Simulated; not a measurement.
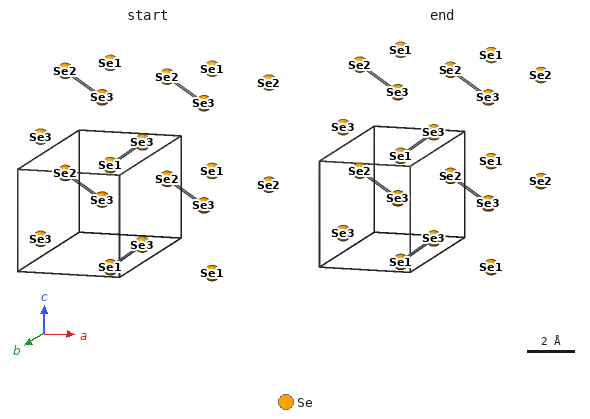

The structure of a crystal of Se (set up in P3_121) before (left) and after (right) a relaxation, at one scale.

Style: ball-and-stick. Shown: the cell of the calculation, repeated 2 × 1 × 2 with one cell outlined, from a free direction.

The run lets cell and atoms move.

Theory: Kohn-Sham DFT of a periodic cell, PBEsol with D3(BJ), built-in PAW.

Input
```yaml
crystal:
  lattice:
    - [4.3662, 0.0, 0.0]
    - [-2.1831, 3.781240118, 0.0]
    - [0.0, 0.0, 4.9536]
  atoms:
    - { symbol: Se, position: [0.7746, 0.7746, 0.0] }
    - { symbol: Se, position: [0.0, 0.2254, 0.6666666667] }
    - { symbol: Se, position: [0.2254, 0.0, 0.3333333333] }
hamiltonian:
  xc: pbesol
  pseudopotentials: { kind: paw }
  dispersion: d3bj
kpoints:
  mp_grid: { grid: [7, 7, 6] }
scf:
  occupations: { method: fermi_dirac, width: 0.05 }
output:
  forces: true
  stress: true
relax:
  f_tol: 0.01
  max_steps: 40
  cell: { stress_tol: 0.05 }
```

Launched with:
```bash
dft run input.yaml --threads 2 --pin off --max-ram 5632MiB --backend cpu --events-out ev --progress --plain --runs-dir out
```

> Describe what moved and what it gained.

After 5 accepted moves (7 points after the start) the energy has fallen by 71.6 meV per atom. The largest force component goes from 0.28 to under 0.0001 eV/Å. The pressure goes from −1.46 to −0.02 GPa. The line search rejected the trial step at point 4 of the run, counted from 0. The SCF was repeated once at an unchanged geometry on a basis and grid sized afresh for the cell, which shifted the energy by 0.4 meV per atom at most. The largest moves relative to the cell, 0.14 Å, are those of Se1, Se2 and Se3. Se1 goes along [−1 −1 0]. The drawn cell changes as follows: a = b 4.366 → 3.884 Å (−11.0 %), c 4.954 → 5.142 Å (+3.8 %); the volume changes by −17.9 %. Some distances before and after: Se1–Se2 3.436 → 3.048 Å, Se1–Se2 (another image) 2.373 → 2.454 Å. The space group stays P3_121 (No. 152). Cost: 53 s on 2 threads of Intel(R) Xeon(R) Processor @ 2.50GHz (Skylake/Cascade Lake), with other jobs on the host, peak memory 0.4 GiB.
